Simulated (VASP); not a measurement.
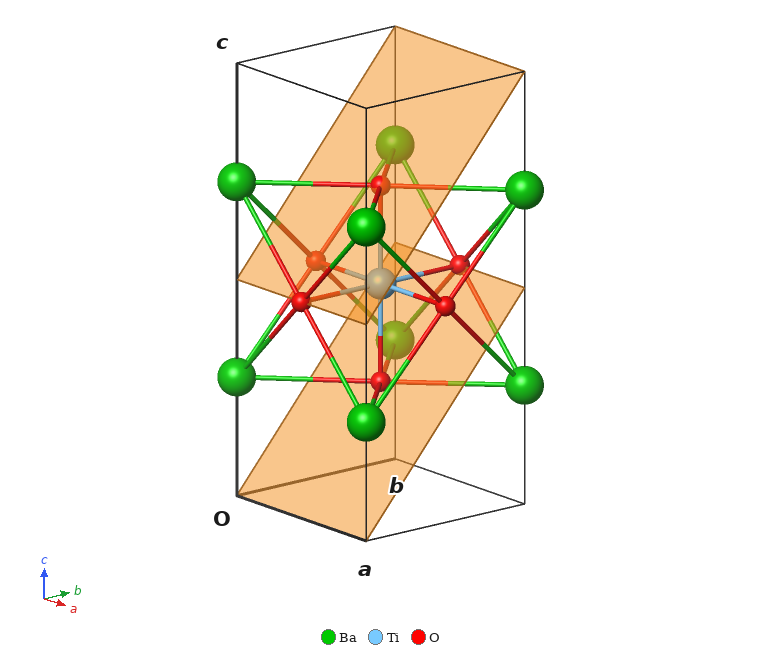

Crystal: Ba2TiO4, a cell listed in the Materials Project, as set up for an electronic-structure calculation. Every member of one family of equally spaced planes, hx + ky + lz = a whole number, that cuts the unit cell is shaded (one member passes through the origin O). The drawing is computed from the coordinates (standard cell, symmetry found to 0.002 Å).

a = 3.982 Å, b = 3.982 Å, c = 8.788 Å, α = 90.00°, β = 90.00°, γ = 90.00°.

> What are the Miller indices?

(0 1 −2); the opposite sign names the same planes. The member next to the origin meets the axes a never, b at 1, c at −1/2.

> What is the spacing?

d = 2.951 Å.

> Which atoms of the cell lie in these planes (within 0.03 Å)?

1 of the 4 O.

Run time: the PBE single point behind this (7 atoms in its input) took 2.6 min on one MPI rank of Intel Xeon Platinum 8259CL (Skylake/Cascade Lake). Command: `mpirun -np 1 vasp_std > vasp.out`. The host was shared with other jobs, which can slow a run.
